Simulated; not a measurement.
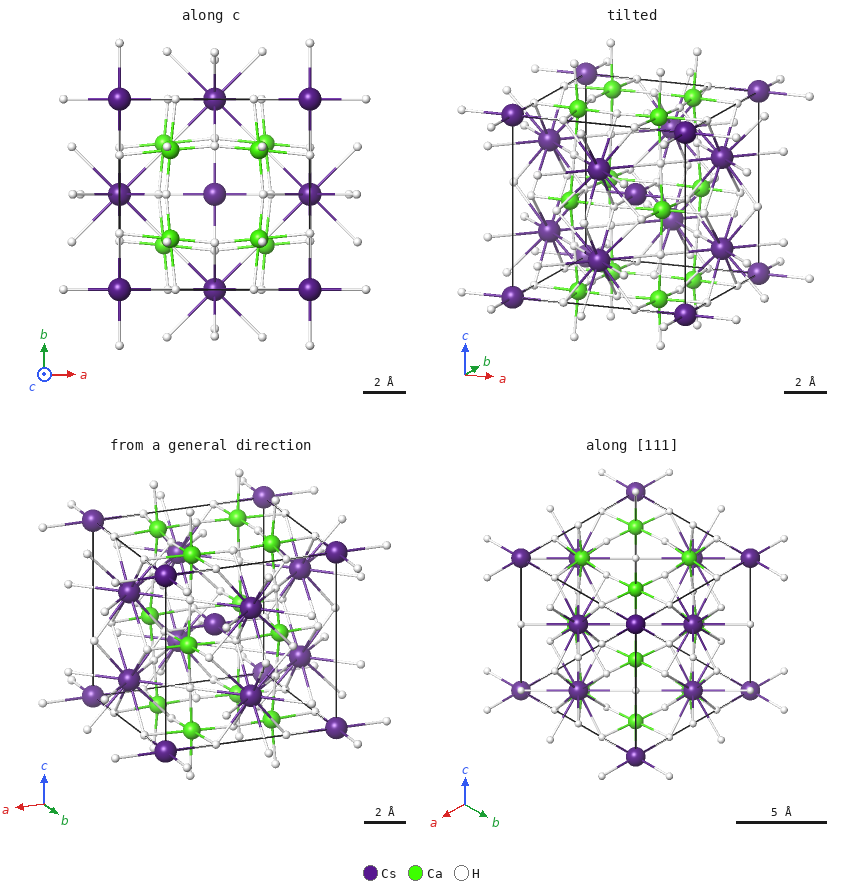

A ball-and-stick rendering, viewed along the c axis, slightly off an axis, from a general direction and along [111]. The box is the conventional unit cell; atoms on or close to its faces, edges and corners are drawn wherever they repeat. Some atoms of the next cells are drawn as well.

The composition is Cs₃Ca₄H₁₂.

**Describe the environment of the Ca atoms.**

Each Ca has six H in a distorted octahedral arrangement at about 2.1 to 2.4 Å.

**What is the topology of the bonding, in broad terms?**

The bonds build a three-dimensional framework.

The structure comes from a structure listed in the Materials Project. Later steps of the study changed the cell or its atoms. The atoms were relaxed in a fixed cell with DFT PBEsol, scalar-relativistic, plane waves, PAW.

Time and hardware: the PBEsol relaxation behind this (19 atoms in its input) needed 8.9 s of wall time on 4 threads of AMD EPYC 9R45 (Zen 5), with a peak memory of 1.1 GiB. The host was shared, and the program was a development build.
